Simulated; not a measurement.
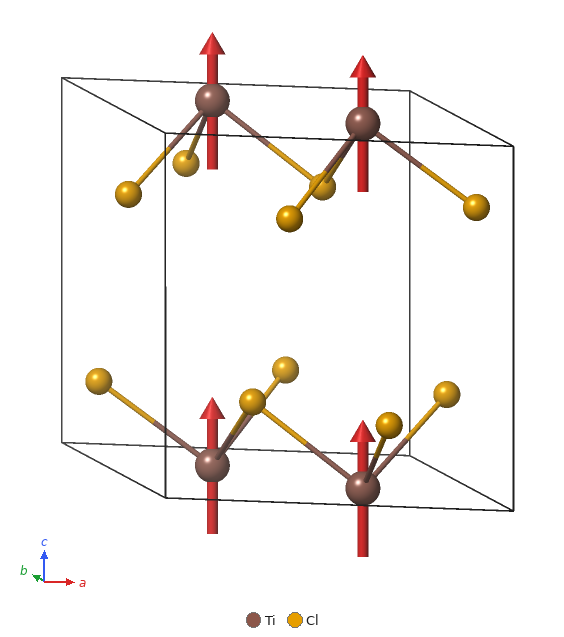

Ball-and-stick representation of a periodic structure, projected slightly off an axis. The simulation cell is drawn as a box. Arrows are the site magnetic moments above 0.25 μB (those induced on non-metal atoms are left out); longer means larger, and red and blue are up and down (without spin-orbit coupling the axis itself is arbitrary).

This is the state reached for TiCl$_{3}$. The calculation used DFT PBE+D3(BJ), scalar-relativistic, plane waves, PAW, with 420 eV cutoff, k-mesh 6×6×6, Gaussian smearing of 0.1 eV, collinear spins.

What is the magnetic arrangement?

Ferromagnetic (within this cell). Site moments: 2 Ti +0.8 μB. The net spin moment of the whole cell is 2.0 μB, including what lies between the atoms and on sites without an arrow.

The structure comes from a structure listed in the Materials Project. Earlier steps of the study may have refined or changed the cell and positions. It went into a calculation with the program.

Cost: the PBE+D3(BJ) single point behind this (8 atoms in its input) needed 53 s (wall time) on 2 threads of Intel Xeon at 2.7 GHz, with a peak memory of 0.8 GiB. The host was shared, and the program was a development build.
